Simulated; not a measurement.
System: Si, space group P6_3/mmc (No. 194).

Starting cell:
```
CELL_PARAMETERS angstrom
-2.65107 0.00000 0.00000
-1.32553 -2.29589 0.00000
0.00000 0.00000 13.62523
ATOMIC_POSITIONS crystal
Si 0.33333 0.33333 0.91668
Si 0.33333 0.33333 0.25002
Si 0.33333 0.33333 0.58335
Si 0.66667 0.66667 0.08335
Si 0.66667 0.66667 0.41668
Si 0.66667 0.66667 0.75002
```

Calculation: rigid opening of a crystal across a plane by lengthening cell vector c along the normal, one cut a cell, unrelaxed, by plane-wave density functional theory with PAW datasets, free energies less that of the undisturbed cell; scalar-relativistic. Level: LDA, no spin polarisation.

```tsv
setting	value
wave cutoff	420 eV
k mesh	25×25×5
occupations	Gaussian
smearing width	0.15 eV
k shift	(0, 0, 0) (mesh steps)
start	relaxed
height of the cut	0 (fraction of cell vector c)
```

What does the calculation give for the separation energy and traction against opening? The opening takes the values −0.30, −0.15, 0.00, 0.25, 0.50, 0.75, 1.00, 1.50, 2.00, 3.00, 4.50, 6.00 Å.

The energy levels off at about 1670 mJ/m², the work of separating the two rigid halves, or 835 mJ/m² for each new face on average. The energy rises on both sides of the starting structure, which is therefore the lowest of these points. The separation energy is 332.8 mJ/m² at opening −0.30 Å and 1669.6 mJ/m² at 6.00 Å; the lowest computed point is at opening 0.00 Å (0.0 mJ/m²), in a single well. The traction goes from −29.12 GPa at opening −0.30 Å to 0.00 GPa at 6.00 Å, not monotonically, with a high of 10.43 GPa at 0.75 Å.

```csv
opening (Å),separation energy (mJ/m²),traction (GPa)
-0.30,332.8,-29.12
-0.15,55.6,-9.23
0.00,0.0,0.68
0.25,122.8,7.93
0.50,357.7,10.37
0.75,622.2,10.43
1.00,866.7,9.01
1.50,1231.8,5.64
2.00,1446.9,3.15
3.00,1621.3,0.79
4.50,1666.1,0.07
6.00,1669.6,0.00
```

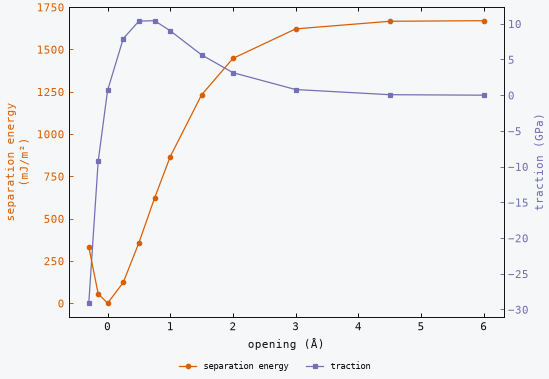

Run times: 12 of the runs behind this (LDA single point; inputs of 6 atoms) took 25 to 59 s of wall time each (median 37 s), on 2 threads of Intel Xeon at 2.5 GHz (Skylake/Cascade Lake). Launch command: `dft run input.yaml --threads 2 --pin off --max-ram 5120MiB --backend cpu --events-out ev --progress --plain --runs-dir out`. The hosts were shared, and the program was a development build.
